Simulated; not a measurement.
Single-point calculation of AlSi23C24 (part 1 of 2)

AlSi23C24 (defect cell, 48 atoms in the cell), computed with DFT PBE, scalar-relativistic, plane waves, PAW, spin-polarised.

The structure derives from an entry of the Crystallography Open Database.

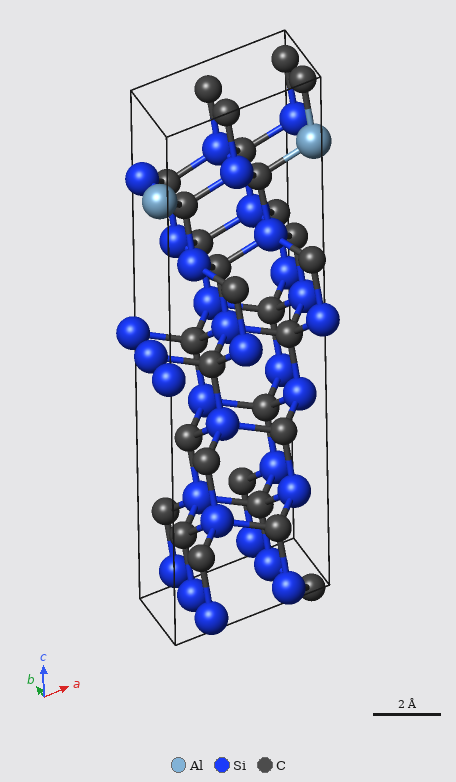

*The input geometry (ball-and-stick view of the cell of the calculation, seen slightly off an axis).*

## The input
```yaml
crystal:
  lattice:
    - [-6.1556, 0.0, 0.0]
    - [-3.0778, -5.335, 0.0]
    - [-3.0778, 0.0, 15.1219]
  atoms:
    - { symbol: Al, position: [0.9861124844, 0.1664847654, 0.8599945119] }
    - { symbol: Si, position: [0.4867197474, 0.1671860196, 0.8580829124] }
    - { symbol: Si, position: [0.9877252215, 0.6661772061, 0.8580857119] }
    - { symbol: Si, position: [0.4867254062, 0.6661753047, 0.8580841244] }
    - { symbol: Si, position: [0.9039422101, 0.8333186735, 0.3575102058] }
    - { symbol: Si, position: [0.403980774, 0.8335388683, 0.3572090589] }
    - { symbol: Si, position: [0.904434562, 0.3328970968, 0.3572646754] }
    - { symbol: Si, position: [0.404115106, 0.3328991529, 0.3572634336] }
    - { symbol: Si, position: [0.9874237501, 0.5000921322, 0.5237641493] }
    - { symbol: Si, position: [0.4880450649, 0.4999895731, 0.5226269782] }
    - { symbol: Si, position: [0.987390762, -7.65067e-05, 0.5238343568] }
    - { symbol: Si, position: [0.487560694, -7.69239e-05, 0.5238321768] }
    - { symbol: Si, position: [0.7370775022, 0.4986979793, 0.025846232] }
    - { symbol: Si, position: [0.2370849159, 0.4997681051, 0.0247803132] }
    - { symbol: Si, position: [0.7371178416, 1.000194892, 0.0258124549] }
    - { symbol: Si, position: [0.2355754953, 1.0001976499, 0.0258127582] }
    - { symbol: Si, position: [0.7372913574, 0.833310832, 0.6908073687] }
    - { symbol: Si, position: [0.2384036252, 0.8315524242, 0.6903609037] }
    - { symbol: Si, position: [0.7358554267, 0.3341535346, 0.6903256527] }
    - { symbol: Si, position: [0.2383607925, 0.3341689671, 0.6903254748] }
    - { symbol: Si, position: [0.8206815066, 0.1663546849, 0.1909884502] }
    - { symbol: Si, position: [0.3204740406, 0.1661541398, 0.1916160923] }
    - { symbol: Si, position: [0.820022558, 0.6665513444, 0.1917946274] }
    - { symbol: Si, position: [0.320340218, 0.6665512602, 0.1917990937] }
    - { symbol: C, position: [0.9246671857, 0.5002574749, 0.6490997512] }
    - { symbol: C, position: [0.4261057881, 0.5000288021, 0.6464663973] }
    - { symbol: C, position: [0.9247128196, 0.9999314988, 0.6491464849] }
    - { symbol: C, position: [0.4249135875, 0.999943145, 0.6491439872] }
    - { symbol: C, position: [0.6731416121, 0.5013167757, 0.1511100847] }
    - { symbol: C, position: [0.1743950865, 0.4997153007, 0.1502125089] }
    - { symbol: C, position: [0.6732402339, -0.0012122903, 0.1510300629] }
    - { symbol: C, position: [0.1756528101, -0.0012090547, 0.1510310628] }
    - { symbol: C, position: [0.9214266911, 0.166471825, 0.9893676411] }
    - { symbol: C, position: [0.424701258, 0.1662538401, 0.983047056] }
    - { symbol: C, position: [0.9243518326, 0.6665600265, 0.9830449729] }
    - { symbol: C, position: [0.4247519201, 0.6665633674, 0.9830409072] }
    - { symbol: C, position: [0.8414830265, 0.8333450617, 0.4823960317] }
    - { symbol: C, position: [0.3414392814, 0.8338767094, 0.4819523805] }
    - { symbol: C, position: [0.842319499, 0.3328592322, 0.4819890136] }
    - { symbol: C, position: [0.3415418958, 0.332857374, 0.4819892177] }
    - { symbol: C, position: [0.6748091902, 0.833258833, 0.8158311281] }
    - { symbol: C, position: [0.1825966833, 0.8202734643, 0.813245124] }
    - { symbol: C, position: [0.6631394126, 0.3397719835, 0.8132206041] }
    - { symbol: C, position: [0.1825814836, 0.3397743484, 0.8132216449] }
    - { symbol: C, position: [0.758097951, 0.1663574747, 0.3161587695] }
    - { symbol: C, position: [0.2578647288, 0.1667515426, 0.3162311037] }
    - { symbol: C, position: [0.7582046401, 0.6662946467, 0.3165823307] }
    - { symbol: C, position: [0.257629755, 0.6662952232, 0.3165833489] }
magnetization:
  spin_polarized: true
basis:
  ecutwfc: 420
  fft_grid_basis: typed
kpoints:
  mp_grid: { grid: [2, 2, 2] }
hamiltonian:
  xc: pbe
  pseudopotentials: { kind: paw }
scf:
  occupations: { method: gaussian, width: 0.05 }
  n_extra_bands: 18
output:
  forces: true
  stress: false
  eigenvalues: true
  bader: false
  write_density: false
  volumetric_format: npy
  populations: true
  band_densities:
    - { e_range: [-0.25, 0.25] }
    - { e_range: [-1.2, 0.0] }
    - { e_range: [0.0, 1.2] }
  dos:
    e_range: [-30, 8]
    de: 0.02
    method: { smearing: { sigma: 0.03, scheme: gaussian } }
    projected: { site_lists: { Al: [Al], C: [C], Si: [Si] } }
checkpoint:
  read: start.run
  write: ck
  compress: false
  write_wavefunctions: false
  write_every: 100000
```

Launched with:
```bash
dft run input.yaml --threads 4 --pin off --max-ram 10240MiB --backend cpu --events-out ev --progress --plain --runs-dir out
```

## Output
```
Warning: at least one further symmetry operation maps every atom of the structure, as the run holds it, onto an atom to within 2.04e-5 (fractional), and is not used: no operation is sought that the atoms, as the run holds them, miss by more than 2.00e-5, twice crystal.symmetry.tolerance (1.0e-5). The run uses 1 unitary operations. The run imposes no operation that its atoms and lattice do not hold. Figures that only the operations left out would make equal are not made equal, and some can differ by far more than the structure misses those operations by: interpolated phonon frequencies and what the tetrahedron methods give by atom among them (crystal.symmetry.tolerance lists what is known). If the more symmetric structure is meant (of a frozen-density pass: in the run whose state it reads), write the positions to more decimals or symmetrise them. If the atoms are displaced on purpose, the operation is rightly left out
Warning: checkpoint.read: spin seed differs: saved e5b1bc24a072…, current 083a080d8c0e…; the loaded state replaces the seed-built initial guess (but the starting_ns of a DFT+U solve that opens without the state's occupation matrices), so the run may converge into the producing seed's basin, or, where the symmetry group that follows from this deck's starting moments and starting_ns does not hold the saved magnetisation, lose that magnetisation at its first build. Where atoms have moved since the state was saved, this difference can also decide whether moments are moved with them. A self-consistent run of this deck without the state starts from its starting moments and, under a DFT+U term, its starting_ns
scf.n_extra_bands = 18 over 96 filled bands (N_el = 191.0): the run solves 114 bands
Engine: dft, aarch64-unknown-linux-gnu
Pseudopotentials: kind: paw
Pseudopotential: Al, paw, valence charge 3, recommended cutoff 420 eV (normal), Al.paw
Pseudopotential: Si, paw, valence charge 4, recommended cutoff 420 eV (normal), Si.paw
Pseudopotential: C, paw, valence charge 4, recommended cutoff 420 eV (normal), C.paw
Functional definition: PBE
  parameter kappa = 0.804
  parameter beta = 0.06672455060314922
  exchange = pbe_x(kappa = kappa, mu = beta*pi^2/3)
  correlation = pbe_c(beta = beta)
Crystal: 48 atoms, lattice volume = 496.605 Å³
Basis set: ecut = 420 eV, 9737 PW (Γ), exchange–correlation on 90×90×216 points (8 copies of the dense FFT grid, shifted against one another)
Bands: 114, of which v1, the nominal top of the filled ones, is band 96 counted from 1 (95 counted from 0)
Symmetry: 1 space group operations
Space group: P1 (ITA 1), of the structure as read, at distance tolerance 7.9e-5 Å
k-points: 8
Non-local potential: Al, projectors of the file, l = 0: 2, l = 1: 2, l = 2: 1
Non-local potential: Si, projectors of the file, l = 0: 2, l = 1: 2, l = 2: 2
Non-local potential: C, projectors of the file, l = 0: 2, l = 1: 2, l = 2: 1
PAW form: soft (Blöchl's): semilocal exchange-correlation on the pseudo side does not see the compensation charge
PAW one-centre angular grid: Al, 110 points (default); XC on 64 Gauss nodes
PAW one-centre angular grid: Si, 110 points (default); XC on 64 Gauss nodes
PAW one-centre angular grid: C, 110 points (default); XC on 64 Gauss nodes
Initial density: read from a saved state, or passed on in memory by an earlier SCF of this step, an earlier step, the calling program or the single point that the run made first
Stability of the state it starts from, as read at its close in the collinear treatment: not read negative (Ritz values of 1 − χ₀K, real part plus size of imaginary part, from 0.54 to 0.56, by its mixing steps under no symmetry); its run was given moments
Initial wavefunctions: pseudopotential atomic-orbital guess
Functional: x = pbe(κ = 0.804, μ = 0.2195149727645171), c = pbe(β = 0.06672455060314922)
iter 1 solved again at ethr=7.79e-8 eV; its pass at ethr=3.10e-3 eV (dr2=1.49e-4 eV) is discarded
SCF iter   1: F=—  HF=-21190.375828 eV  |F-HF|=—  |Δ(HF+E_count)|=         —  Δρ=1.86e-7 (↑1.86e-7 ↓1.55e-7)  dr2=1.19e-9  dr2_m=7.79e-12  M=0.000 μB ∫|m|=0.000 μB  β_m=0.30  ethr=7.79e-8  ⟨swp⟩=4.1  Hψ=15214  notcnv=0
eigensolver tolerance schedule: the retry pair's looser diagonalisation over-reported the residual by 125325.99 of it (diagonalisation noise at an unbounded share of the residual, at the tolerance the schedule requests for it); recorded, not acted on — ethr = c·dr2/N_el stays at c = 1.0e-1
preconditioner: auto → Resta (q_TF=auto, 2.327 Å⁻¹)  ε∞=6.3  [insulator: Δε(μ)=0.140 eV  Ē_g=9.987 eV  σ=0.050 eV  W_gap=0.95  n_scr=102 (ndim 8)  ℏωp=23.0 eV  f_vac=0.000  D(μ)=1.18/eV (n_scr^D=2)  ε∞_Penn≈6.3]
spin=Collinear: Resta preconditioning applied to the charge; magnetization (m = ρ↑ − ρ↓) channel mixes plain (no charge-response kernel on spin).
SCF iter   2: F=—  HF=-21190.376093 eV  |F-HF|=—  |Δ(HF+E_count)|=   2.65e-4  Δρ=1.19e-7 (↑8.23e-8 ↓1.19e-7)  dr2=6.40e-10  dr2_m=4.84e-12  M=-0.000 μB ∫|m|=0.000 μB  β_m=0.25  ethr=1.00e-12  ⟨swp⟩=9.6  Hψ=7382  notcnv=0
SCF iter   3: F=-21190.376093 eV  HF=-21190.376093 eV  |F-HF|=1.24e-10  |Δ(HF+E_count)|=  4.37e-11  Δρ=7.66e-8 (↑4.45e-8 ↓7.66e-8)  dr2=1.66e-10  dr2_m=4.06e-12  M=-0.000 μB ∫|m|=0.000 μB  ethr=1.00e-12  ⟨swp⟩=1.0  Hψ=3720  notcnv=0
SCF 1 converged in 3 iterations: F = -21190.376093 eV  dr2 = 1.66e-10
  greatest PAW one-centre occupation: 0.653 electrons in one spin orbital (limit 2), on the C atom at site 41 (counted from 0), in its partial waves of l = 0
SCF converged after 3 iterations
Magnetization: -0.0000 μB (95.5000 up, 95.5000 down)
Absolute magnetization: 0.0000 μB (∫|ρ↑−ρ↓|, with the PAW one-centre terms)
Spin contamination: 0.0000 ħ² per cell (⟨S²⟩ above its minimum at these occupations)
Per-site moments (μB) at R_I (Å): [(7.405606638220464e-8, 0.8070016036426153), (3.380651992409194e-8, 0.7712262375918754), (2.5294501504197645e-8, 0.7710966020967024), (2.4812430206679403e-8, 0.7710945298608861), (1.6523532132526354e-8, 0.7760922420220795), (1.6262236191114038e-8, 0.7765705015758796), (1.734147257588346e-8, 0.7756648226905042), (1.6686509337144572e-8, 0.775663866787051), (1.9924557555796063e-8, 0.7774585442739905), (1.3517875906532746e-8, 0.772483520895481), (1.915839563769002e-8, 0.7771072008396485), (1.9400256171688513e-8, 0.777100459216961), (7.194296258362997e-8, 0.7657167426714668), (3.5319925288288346e-8, 0.778536542931517), (7.164481502809404e-8, 0.7655407683202812), (7.139019721590387e-8, 0.7655580886848679), (1.6441085550853718e-8, 0.7775833131860256), (7.599948732685344e-9, 0.7669269691850702), (2.0013409017641417e-8, 0.7669926693634287), (2.0342128705224632e-8, 0.7670006691354367), (2.3815301834690174e-8, 0.7777976043436853), (2.7451501066427725e-8, 0.7738403380937181), (2.7261919634222732e-8, 0.7740050219522034), (2.7000851110050782e-8, 0.7740122922265228), (-8.93058995653834e-8, 0.7777500912309971), (-4.02021469378944e-9, 0.772483520895481), (-7.702589404156202e-8, 0.7775833131860256), (-7.839154305913588e-8, 0.777583927521711), (-1.3345361438112592e-7, 0.7740050219522034), (-1.1114013695631463e-7, 0.778171839928629), (-1.33019070448052e-7, 0.7738403380937181), (-1.328729532960622e-7, 0.7738460584067502), (-6.17398283506825e-7, 0.7655407683202812), (-2.0014176822920235e-7, 0.7787594964033274), (-1.9429230162656955e-7, 0.7785450266457171), (-1.9261232779938814e-7, 0.778536542931517), (-6.695247409213774e-8, 0.777100459216961), (-6.512309327554914e-8, 0.7773525500987722), (-6.477197169732033e-8, 0.7770206443157692), (-6.37099164707993e-8, 0.7770177341774193), (-5.6869278062353127e-8, 0.7798711832018594), (1.9562027304414012e-7, 0.7669269691850702), (-6.649856179644811e-8, 0.7669926693634287), (-7.04294997740096e-8, 0.7670006691354367), (-5.65105926921519e-8, 0.7768845833163969), (-6.063404746948106e-8, 0.775663866787051), (-6.011932858275772e-8, 0.7760972756194376), (-6.01663073173417e-8, 0.7760922420220795)]
Free energy (F): -21190.376093 eV
Harris-Foulkes:  -21190.376093 eV  (|F-HF|=1.24e-10)
Internal energy: -21190.374614 eV  (E = F + TS)
E sigma→0 (E₀):  -21190.375354 eV
Entropy (-TS):   -0.001478 eV (-0.031 meV/atom)
Fermi energy:    9.549208 eV
```

Cost: the run behind this (48 atoms in its input, 3 SCF iterations) took 31 s on 4 threads of Arm Neoverse V1, with a peak memory of 2.1 GiB. The host was shared, so the time is rough. The program was a development build.
